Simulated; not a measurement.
# Calculations on Ti2Ag

## 1. Relaxation

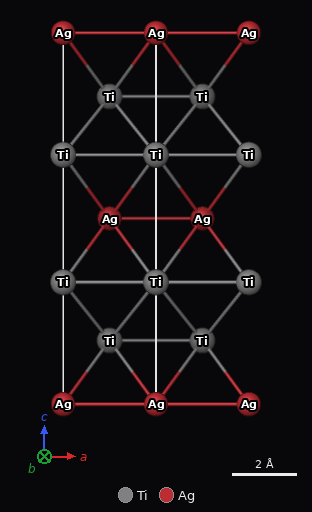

Starting structure of crystalline Ti₂Ag (set up in I4/mmm). Style: ball-and-stick. Shown: the cell of the calculation, repeated 2 × 1 × 1 with one cell outlined, along the b axis.

Case: biaxial strain in the a-b plane of +1.5 %; c and atoms relaxed.

All numbers below come from DFT PBEsol, scalar-relativistic, plane waves, PAW.

Input file:
```yaml
crystal:
  lattice:
    - [2.9400692297, 0.0, 0.0]
    - [0.0, 2.9400692297, 0.0]
    - [0.0, 0.0, 11.75913394]
  atoms:
    - { symbol: Ti, position: [0.0, 0.0, 0.3284316209] }
    - { symbol: Ti, position: [0.5, 0.5, 0.1715683791] }
    - { symbol: Ti, position: [0.5, 0.5, 0.8284316209] }
    - { symbol: Ti, position: [0.0, 0.0, 0.6715683791] }
    - { symbol: Ag, position: [0.0, 0.0, 0.0] }
    - { symbol: Ag, position: [0.5, 0.5, 0.5] }
basis:
  ecutwfc: 420
kpoints:
  mp_grid: { grid: [12, 12, 4] }
hamiltonian:
  xc: pbesol
scf:
  occupations: { method: gaussian, width: 0.1 }
output:
  forces: true
  stress: true
  eigenvalues: true
relax:
  adjacent_minimum: "off"
  f_tol: 0.008
  max_steps: 40
  cell: { stress_tol: 0.05, fix: [a, b, gamma] }
```

**Predict the outcome.**

The energy falls by 1.3 meV per atom in 2 accepted moves (3 points after the start). Largest force component: 0.005 eV/Å at the start, 0.0004 eV/Å at the end. Pressure: −2.37 GPa at the start and −0.79 GPa at the end. The SCF was repeated once at an unchanged geometry on a basis and grid sized afresh for the cell, which shifted the energy by less than 0.05 meV per atom at most. The largest moves relative to the cell, 0.004 Å, are those of Ti1, Ti2, Ti3 and Ti4. Ti3 goes along +c. Ag stays in place. The volume changes by −1.3 %, with a = b unchanged at 2.940 Å, c 11.759 → 11.607 Å (−1.3 %). Near-neighbour distances that change, for instance: Ti1–Ag6 2.897 → 2.876 Å, Ti1–Ti2 2.779 → 2.769 Å. The space group stays I4/mmm (No. 139).

Step by step:

| step | E − E(0), meV/atom | largest force component, eV/Å | pressure, GPa | volume, Å³/atom | note |
| --- | --- | --- | --- | --- | --- |
| 0 | 0.00 | 0.0050 | -2.37 | 16.941 |  |
| 1 | -1.14 | 0.0026 | -0.10 | 16.630 |  |
| 2 | -1.33 | 0.0003 | -0.79 | 16.721 |  |
| 3 | -1.30 | 0.0004 | -0.79 | 16.721 | same geometry, new basis |

The end point in the same view:

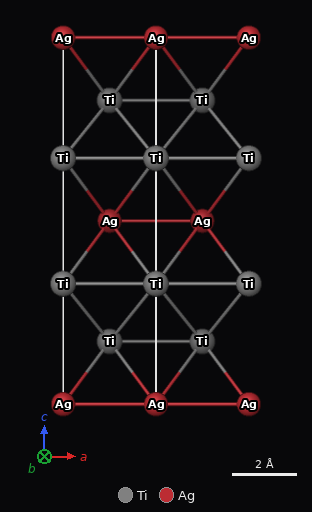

## 2. Relaxation

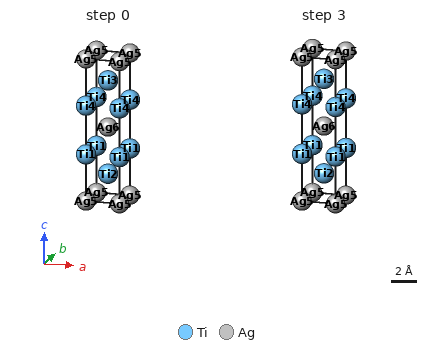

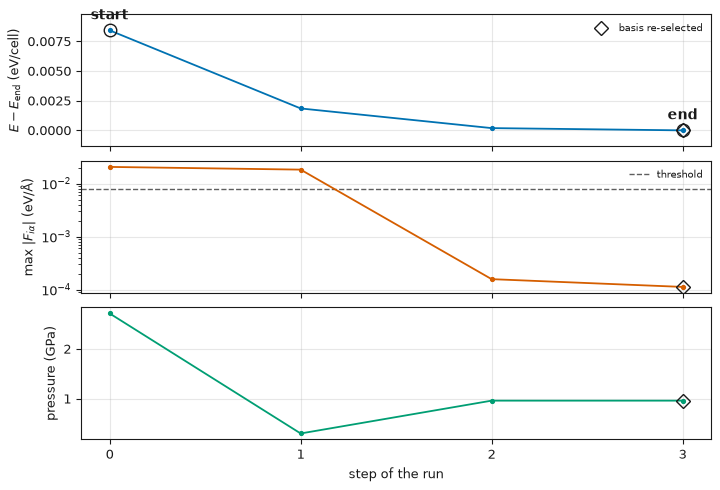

First and last geometry of a relaxation of solid Ti$_{2}$Ag (set up in I4/mmm), with the history of the run. The picture is a spheres-only view of the cell of the calculation, seen slightly off an axis.

Case: biaxial strain in the a-b plane of -1.5 %; c and atoms relaxed.

Method: DFT PBEsol, scalar-relativistic, plane waves, PAW.

Input file:
```yaml
crystal:
  lattice:
    - [2.8531706318, 0.0, 0.0]
    - [0.0, 2.8531706318, 0.0]
    - [0.0, 0.0, 11.9727206311]
  atoms:
    - { symbol: Ti, position: [0.0, 0.0, 0.3284316209] }
    - { symbol: Ti, position: [0.5, 0.5, 0.1715683791] }
    - { symbol: Ti, position: [0.5, 0.5, 0.8284316209] }
    - { symbol: Ti, position: [0.0, 0.0, 0.6715683791] }
    - { symbol: Ag, position: [0.0, 0.0, 0.0] }
    - { symbol: Ag, position: [0.5, 0.5, 0.5] }
basis:
  ecutwfc: 420
kpoints:
  mp_grid: { grid: [12, 12, 4] }
hamiltonian:
  xc: pbesol
scf:
  occupations: { method: gaussian, width: 0.1 }
output:
  forces: true
  stress: true
  eigenvalues: true
relax:
  adjacent_minimum: "off"
  f_tol: 0.008
  max_steps: 40
  cell: { stress_tol: 0.05, fix: [a, b, gamma] }
```

Read the history and describe the run.

Answer. It converged. The largest moves relative to the cell, 0.005 Å, are those of Ti1, Ti2, Ti3 and Ti4. Ti3 goes along −c. Ag stays in place. The volume changes by +1.3 %, with a = b unchanged at 2.853 Å, c 11.973 → 12.130 Å (+1.3 %). Some distances before and after: Ti1–Ag6 2.879 → 2.902 Å, Ti1–Ti2 2.756 → 2.766 Å. The space group stays I4/mmm (No. 139). Over 2 accepted moves (3 points after the start) the energy falls by 8.4 meV per cell of the calculation. Largest force component: 0.021 eV/Å at the start, 0.00011 eV/Å at the end. The pressure goes from 2.71 to 0.96 GPa. The SCF was repeated once at an unchanged geometry on a basis and grid sized afresh for the cell, which shifted the energy by 0.2 meV per cell of the calculation at most.

| step | E − E(0), meV/atom | largest force component, eV/Å | pressure, GPa | volume, Å³/atom | note |
| --- | --- | --- | --- | --- | --- |
| 0 | 0.00 | 0.0206 | 2.71 | 16.244 |  |
| 1 | -1.10 | 0.0183 | 0.30 | 16.544 |  |
| 2 | -1.37 | 0.0002 | 0.96 | 16.457 |  |
| 3 | -1.40 | 0.0001 | 0.96 | 16.457 | same geometry, new basis |

## 3. Series

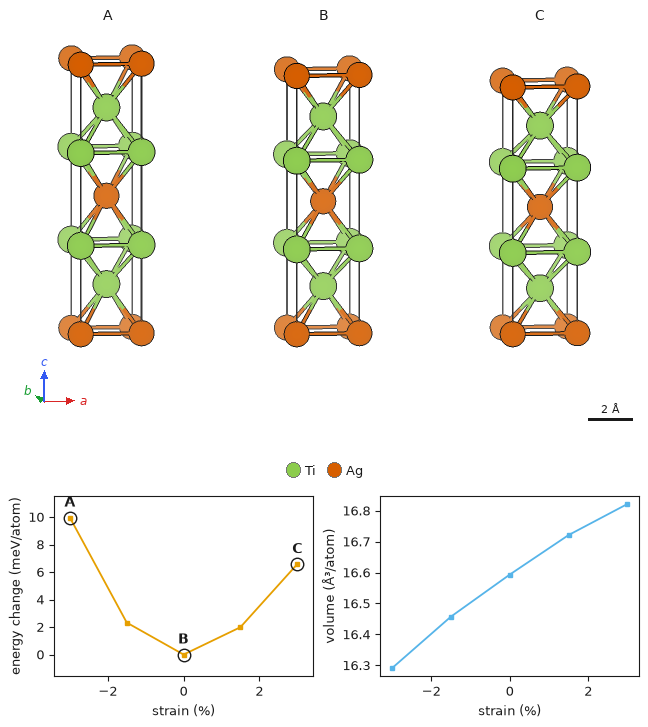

Members of a series of calculations on a crystal of Ti₂Ag (set up in I4/mmm), marked on the first curve. A ball-and-stick model of the cell of the calculation, seen from a free direction.

Method: DFT PBEsol, scalar-relativistic, plane waves, PAW. (plane-wave cutoff 420 eV; k-point mesh 12 × 12 × 4; occupations gaussian; smearing width 0.1 eV; no spin polarisation)

> Which kind of strain is it, and how does the structure respond?

Biaxial strain in the a–b plane, c and atoms relaxed. A (strain −3.0 %): energy change 10.0 meV/atom, volume 16.29 Å³ per atom. B (strain 0.0 %): energy change 0.0 meV/atom, volume 16.59 Å³ per atom. C (strain 3.0 %): energy change 6.6 meV/atom, volume 16.82 Å³ per atom. The rest compares A with C. The volume changes by +3.3 %, with a = b 2.810 → 2.984 Å (+6.2 %), c 12.381 → 11.339 Å (−8.4 %). Among the bonded contacts that change: Ti–Ti 2.810 → 2.984 Å, Ag–Ag 2.810 → 2.984 Å, Ag–Ti 2.915 → 2.863 Å.

Wall time of the runs with 6 atoms in the input, where recorded: PBEsol single point, 17 s; PBEsol cell relaxation (4 runs), 91 s to 2 min each. They ran on one thread (processor not recorded). The times give a sense of scale, and aren't a controlled comparison. The program was a development build.
